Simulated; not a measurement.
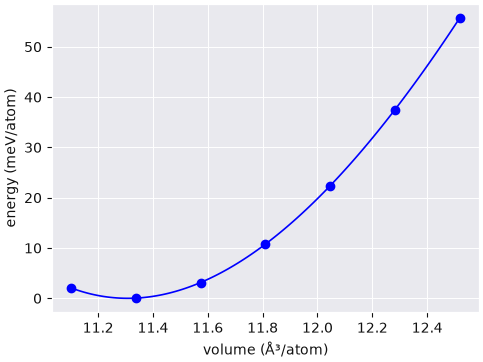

The figure shows the energy against volume.

Computed with an electronic-structure code: plane-wave DFT, no spin polarisation; energies at scaled volumes of the given cell, shape and fractions fixed, counted from the fit's minimum, third-order Birch-Murnaghan fit. Level: PBEsol.

Q: For which of these solids was it computed?
A. SnO, Pmn2_1 (No. 31)
B. MoPt, P-6m2 (No. 187)
C. Cu, Fm-3m (No. 225)

A: C, Cu: energy from 0.05 meV/atom to 55.74 meV/atom, V0 11.31 Å³/atom, B0 169 GPa. The others give: SnO, energy from −0.01 meV/atom to 45.04 meV/atom, V0 19.3 Å³/atom, B0 83.4 GPa; MoPt, energy from 0 meV/atom to 123 meV/atom, V0 14.98 Å³/atom, B0 295 GPa.

For MoPt, limits of the calculation: spin-orbit coupling left out, heavy elements; the atomic fractions, and in a volume scan the shape, are frozen while scaling, which makes layered, chain and framework solids too stiff.

For SnO, limits of the calculation: the atomic fractions, and in a volume scan the shape, are frozen while scaling, which makes layered, chain and framework solids too stiff.

Timing: 3 timed runs behind this (PBEsol equation of state) needed 14 to 46 s of wall time each, on one thread of Intel Xeon at 2.3 GHz. The hosts were shared, and the program was a development build.
